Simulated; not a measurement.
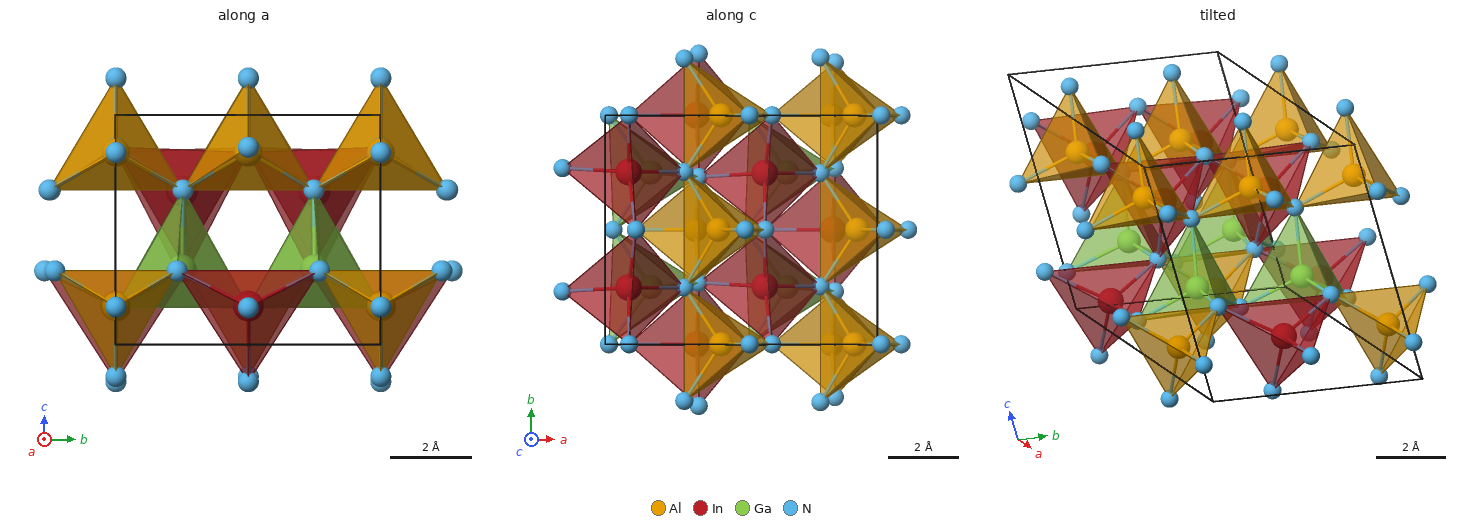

We look at a polyhedral model of the crystal along the a axis, along the c axis and slightly off an axis. Lines trace the edges of the conventional unit cell. Some atoms of the next cells are drawn as well.

Treated as bonds: Al–N up to 2.40 Å, Ga–N up to 2.51 Å, In–N up to 2.67 Å (cut-off distances).

The composition is Al3In3Ga2N8.

**Which atoms are bonded to Ga?**

Four N in a distorted tetrahedral arrangement at about 1.9 to 2.0 Å.

**Which atoms are bonded to Al?**

Each Al has four N in a distorted tetrahedral arrangement at about 1.8 to 2.0 Å.

**How is the structure connected?**

The bonds build a three-dimensional framework.

**What are the polyhedra, and do they share corners, edges or faces?**

The polyhedra are AlN4 tetrahedra, GaN4 tetrahedra and InN4 tetrahedra; they share corners.

Starting structure: a structure listed in the Materials Project, with elements exchanged, so it need not be a known form of the compound. It is drawn as it came out of a relaxation with the program, DFT PBEsol, scalar-relativistic, plane waves, PAW.

Time and hardware: the PBEsol cell relaxation behind this (16 atoms in its input) took 3.7 min (wall time) on 2 threads of AMD EPYC 9R45 (Zen 5), with a peak memory of 1.7 GiB. Command: `dft run input.yaml --threads 2 --pin off --max-ram 5120MiB --backend cpu --events-out ev --progress --plain --runs-dir out`. The host was shared, and the program was a development build.
